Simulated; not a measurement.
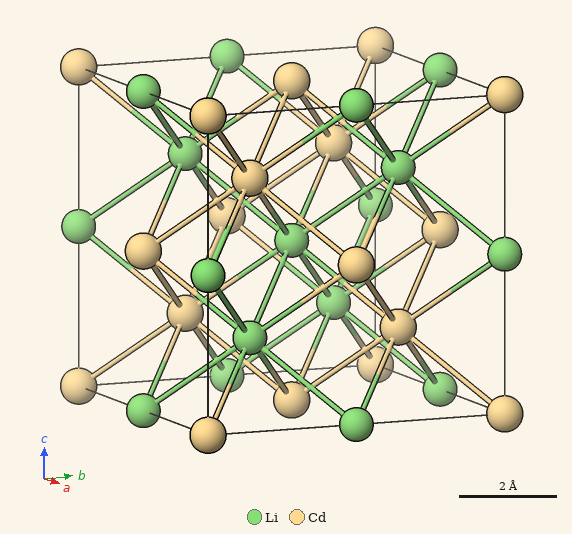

The image is a ball-and-stick drawing of a crystal, viewed slightly off an axis. The parallelepiped is the conventional unit cell. Cell: a = 6.73 Å, b = 6.73 Å, c = 6.73 Å, α = 90.00°, β = 90.00°, γ = 90.00°.

It derives from a structure listed in the Materials Project. Earlier steps of the study may have refined or changed the cell and positions. A calculation with the program used it as input.

**What structure is drawn here?**

Chemical formula LiCd. It belongs to space group Fd-3m (No. 227) and has a face-centred cubic lattice. Atoms per cell: 16 (8 Li, 8 Cd). The coordination shell of Li holds four Li and four Cd in a cubic arrangement (about 2.9 Å to Li, 2.9 Å to Cd). About every Cd there are four Li and four Cd in a cubic arrangement (about 2.9 Å to Li, 2.9 Å to Cd). The bonds build a three-dimensional framework.

All computed values are from the program, DFT LDA, scalar-relativistic, plane waves, PAW. Settings: plane waves up to 420 eV, k-points about 0.13 Å⁻¹ apart, Gaussian smearing of 0.1 eV, no spin polarisation.

**Classify it as metallic or gapped, with the value.**

No gap: in this calculation bands cross the Fermi level.

**Predict the Bader charges.**

Li +0.82 e; Cd -0.82 e.

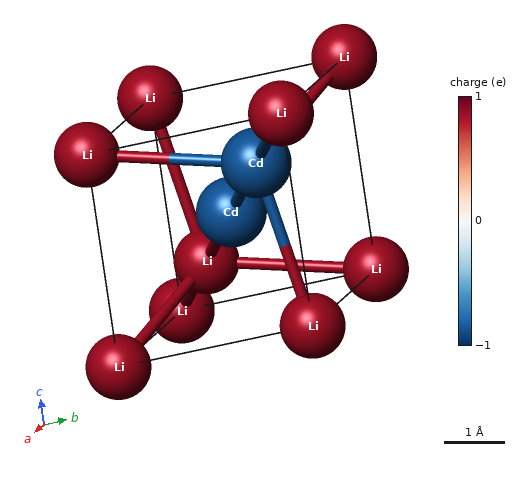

The atoms coloured by those charges. The run's cell of 4 atoms is drawn, so axes and origin can differ from the first picture.

**Is the structure in equilibrium?**

No. All forces vanish to within 0.01 eV/Å. The pressure is -4.2 GPa, so the cell would contract.

Run time: the LDA single point behind this (4 atoms in its input) took 92 s of wall time on one thread of Intel Xeon Platinum 8259CL (Skylake/Cascade Lake). Command: `dft run input.yaml --threads 1 --pin off --max-ram 2560MiB --backend cpu --events-out ev --progress --plain --runs-dir out`. The host was shared with other jobs. The program was a development build.
